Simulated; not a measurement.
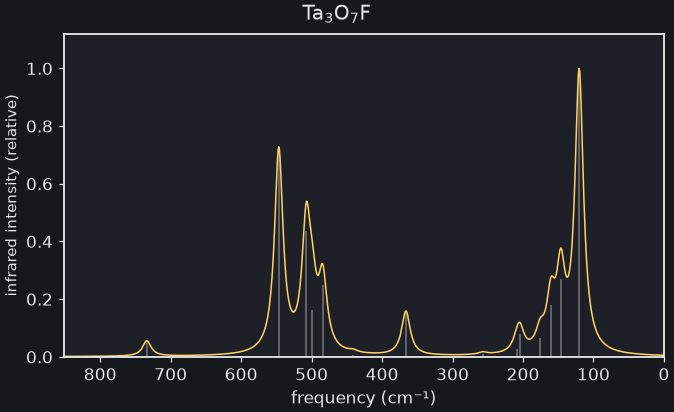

The figure shows the infrared spectrum of the zone-centre phonons for Ta₃O₇F, space group Cmmm (No. 65). Lines are broadened by Lorentzians of 15 cm⁻¹ full width; the spectrum is scaled to its strongest line. These are zero-field (TO) frequencies; inactive modes don't show. Modes with imaginary frequency are left out of the spectrum.

Structure:
```
CELL_PARAMETERS angstrom
3.22087 -5.34153 0.00000
3.22087 5.34153 0.00000
0.00000 0.00000 3.84484
ATOMIC_POSITIONS crystal
Ta 0.00000 0.00000 0.00000
Ta 0.69811 0.30189 0.00000
Ta 0.30189 0.69811 0.00000
O 0.33790 0.04548 0.00000
O 0.04548 0.33790 0.00000
O 0.00000 0.00000 0.50000
O 0.68530 0.31470 0.50000
O 0.31470 0.68530 0.50000
O 0.66210 0.95452 0.00000
O 0.95452 0.66210 0.00000
F 0.50000 0.50000 0.00000
```

Computed with an electronic-structure code: perturbation theory at the zone centre of a relaxed insulator, optical modes (intensities summed over a level), dielectric tensors and Born charges, a negative frequency is imaginary, spin-unpolarised plane waves. Level: PBEsol.

```csv
setting,value
periodic directions,3
potentials,PAW
wave cutoff,420 eV
k mesh,4×4×6
```

> Which are the strongest infrared lines?

The strongest infrared line is at 120.3 cm⁻¹, followed by 546.6 (73 % of it), 507.6 (44 % of it) and 146.3 (27 % of it).

Note: response not fully shown to be converged on the k mesh.

The PBEsol phonon run behind this took 3.1 min (wall time) on 4 threads of Intel Xeon Platinum 8488C (Sapphire Rapids), with a peak memory of 2 GiB. The command was `dft run input.yaml --threads 4 --pin off --max-ram 7372MiB --backend cpu --events-out ev --progress --plain --runs-dir out`. The host was shared, and the program was a development build.
